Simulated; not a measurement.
Ti$_{6}$O

Input

```
crystal:
  lattice:
    - [5.1299998608, 0.0, 0.0]
    - [-2.5649999304, 4.4427102009, 0.0]
    - [0.0, 0.0, 4.74]
  atoms:
    - { symbol: Ti, position: [0.333, 0.0, 0.25] }
    - { symbol: Ti, position: [0.0, 0.333, 0.25] }
    - { symbol: Ti, position: [0.667, 0.667, 0.25] }
    - { symbol: Ti, position: [0.0, 0.667, 0.75] }
    - { symbol: Ti, position: [0.667, 0.0, 0.75] }
    - { symbol: Ti, position: [0.333, 0.333, 0.75] }
    - { symbol: O, position: [0.0, 0.0, 0.0] }
basis:
  ecutwfc: 420
kpoints:
  mp_grid: { grid: [12, 12, 8] }
hamiltonian:
  xc: pbe
scf:
  occupations: { method: gaussian, width: 0.1 }
output:
  forces: true
  stress: true
  eigenvalues: true
  populations: true
  write_density: true
  write_potential: true
  elf: true
  volumetric_format: npy
```

Run with:

```sh
dft run input.yaml --threads 2 --pin off --max-ram 5120MiB --backend cpu --events-out ev --progress --plain --runs-dir out
```

Below, planes, directions and counts refer to the conventional cell (a = 5.13 Å, b = 5.13 Å, c = 4.74 Å, α = 90.00°, β = 90.00°, γ = 120.00°).

Space group P-31m; not relaxed (largest force 0.5 eV/Å); computed without spin polarisation.

All numbers below come from an electronic-structure code, DFT PBE, scalar-relativistic, plane waves, PAW.

### Predict the valence pseudo-density and electron localisation function between the atoms.

Ti–O (2.08 Å): ρ is about 0.48 e/Å³ halfway; the ELF peaks at about 0.80 in the valence shell of O, 0.6 Å from its nucleus, and is about 0.10 at the midpoint: no shared electron pair shows on this line.
Ti–Ti (2.92 Å): ρ at the midpoint is about 0.18 e/Å³; the ELF is about 0.20 at the midpoint: no localised pair shows between them.
The ELF has a maximum of about 0.75 in the space between the atoms, 1.8 Å from four Ti atoms, on no atom or two-centre bond.

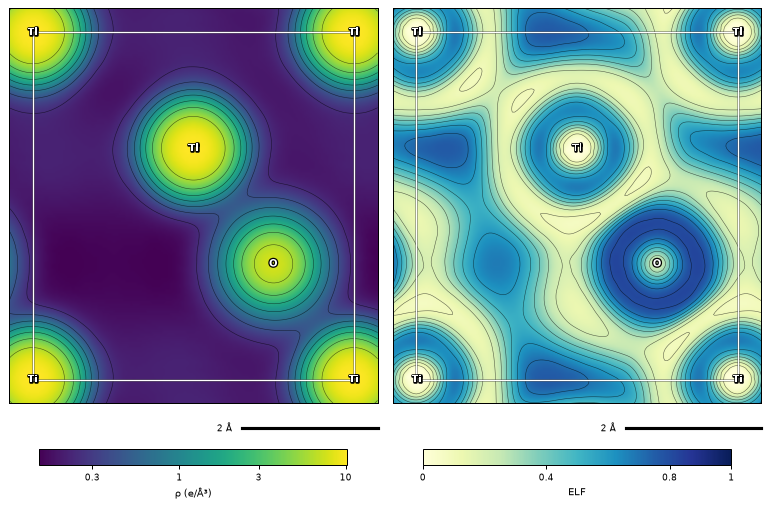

Computed valence pseudo-density and electron localisation function on the (11̄0) plane of the conventional cell, in this order. 

In a PAW calculation such maps are meaningful between the atoms, not at the nuclei.

Time and hardware: a run of the PBE single point behind this (7 atoms in its input) took 34 s of wall time on 2 threads of Intel Xeon at 2.7 GHz, with a peak memory of 0.73 GiB. The host was shared, and the program was a development build.
